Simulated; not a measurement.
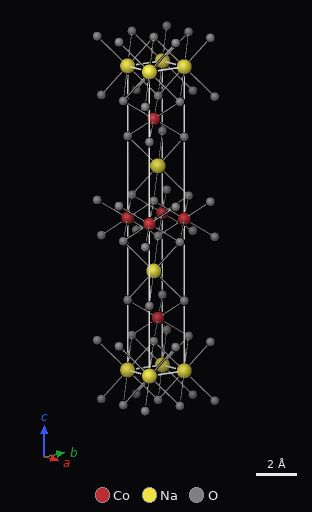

This is the input geometry for a relaxation of crystalline NaCoO2 (set up in R-3m). The picture is a ball-and-stick view of the conventional cell (3 times the calculation's cell), seen slightly off an axis. Lengths and directions refer to the drawn axes.

The run lets cell and atoms move.

Theory: Kohn-Sham DFT of a periodic cell, PBEsol, built-in PAW.

Input file:
```yaml
crystal:
  lattice:
    - [1.4406845822, 0.8317796313, 5.146655142]
    - [-1.4406845822, 0.8317796313, 5.146655142]
    - [0.0, -1.6635592627, 5.146655142]
  atoms:
    - { symbol: Co, position: [0.5, 0.5, 0.5], spin: 2.0 }
    - { symbol: Na, position: [0.0, 0.0, 0.0] }
    - { symbol: O, position: [0.76940706, 0.76940706, 0.76940706] }
    - { symbol: O, position: [0.23059294, 0.23059294, 0.23059294] }
hamiltonian:
  xc: pbesol
  pseudopotentials: { kind: paw }
magnetization:
  spin_polarized: true
kpoints:
  mp_grid: { grid: [11, 11, 11] }
scf:
  occupations: { method: fermi_dirac, width: 0.05 }
output:
  forces: true
  stress: true
relax:
  f_tol: 0.01
  max_steps: 40
  cell: { stress_tol: 0.05 }
```

Launched with:
```bash
dft run input.yaml --threads 2 --pin off --max-ram 5632MiB --backend cpu --events-out ev --progress --plain --runs-dir out
```

Q: Where does the relaxation end?

A: The largest moves relative to the cell, 0.022 Å, are those of O atoms. Na and Co stay in place. The drawn cell changes as follows: a = b 2.881 → 2.890 Å (+0.3 %), c 15.440 → 15.366 Å (−0.5 %); the volume changes by +0.1 %. Some distances before and after: Na–O 2.299 → 2.312 Å, Co–O 1.934 → 1.925 Å, Na–Na 2.881 → 2.890 Å. The space group stays R-3m (No. 166). Over 3 accepted moves (4 points after the start) the energy falls by 2.6 meV per atom. The largest force component goes from 0.43 to under 0.0001 eV/Å. The pressure goes from −1.23 to 0.01 GPa. The SCF was repeated once at an unchanged geometry on a basis and grid sized afresh for the cell, which shifted the energy by less than 0.05 meV per atom at most. The program noted that the starting moments weren't kept. The run took 14 s on 2 threads of AMD EPYC 9R45 96-Core Processor (Zen 5), with other jobs on the host, peak memory 0.55 GiB.

Step by step:

```json
{"step": "0", "E − E(0), meV/atom": "0.00", "largest force component, eV/Å": "0.4291", "pressure, GPa": "-1.23", "volume, Å³/atom": "9.251", "note": ""}
{"step": "1", "E − E(0), meV/atom": "-2.08", "largest force component, eV/Å": "0.2002", "pressure, GPa": "-0.73", "volume, Å³/atom": "9.258", "note": ""}
{"step": "2", "E − E(0), meV/atom": "-2.61", "largest force component, eV/Å": "0.0032", "pressure, GPa": "0.07", "volume, Å³/atom": "9.255", "note": ""}
{"step": "3", "E − E(0), meV/atom": "-2.59", "largest force component, eV/Å": "0.0000", "pressure, GPa": "0.00", "volume, Å³/atom": "9.260", "note": ""}
{"step": "4", "E − E(0), meV/atom": "-2.64", "largest force component, eV/Å": "0.0000", "pressure, GPa": "0.01", "volume, Å³/atom": "9.260", "note": "same geometry, new basis"}
```

Limits of the set-up: only the magnetic order of this start and cell was tried (total moment 0.0 μB per cell).
